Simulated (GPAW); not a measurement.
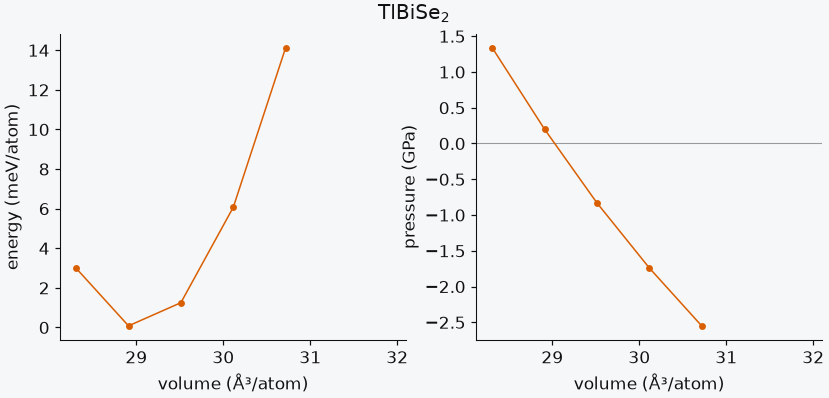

The picture above shows the energy and pressure against volume for TlBiSe₂, space group R-3m (No. 166).

The given structure:
```
Bi Tl Se
1.0
     2.14116    1.23620    7.58498
    -2.14116    1.23620    7.58498
     0.00000   -2.47240    7.58498
Bi Tl Se
1 1 2
Cartesian
  0.0000 0.0000 0.0000
  0.0000 0.0000 11.3775
  0.0000 0.0000 5.9435
  0.0000 0.0000 16.8114
```

Calculation (GPAW 26.7.0): PAW DFT in plane waves, on a grid or in atomic orbitals, no spin polarisation; energies at scaled volumes of the given cell, shape and fractions fixed, counted from the fit's minimum, third-order Birch-Murnaghan fit. Level: PBEsol.

k mesh 7×7×7; occupations Fermi–Dirac; smearing width 0.05 eV; potentials PAW data sets made by gpaw setup for the functional; wave cutoff 600 eV; program settings basis pw.

The points at volume 31.32 Å³/atom and 31.92 Å³/atom are left out of the plot. What values does the calculation give there?

```tsv
volume (Å³/atom)	energy (meV/atom)	pressure (GPa)
31.32	25.07	-3.28
31.92	38.59	-3.92
```

Limits of the calculation: spin-orbit coupling left out, heavy elements; shape and atomic fractions are frozen while scaling, which makes layered, chain and framework solids too stiff.

Cost: the PBEsol equation of state behind this (4 atoms in its input) needed 8.6 min of wall time on 4 MPI ranks of Arm Neoverse V2. The host was shared with other jobs, which can slow a run.
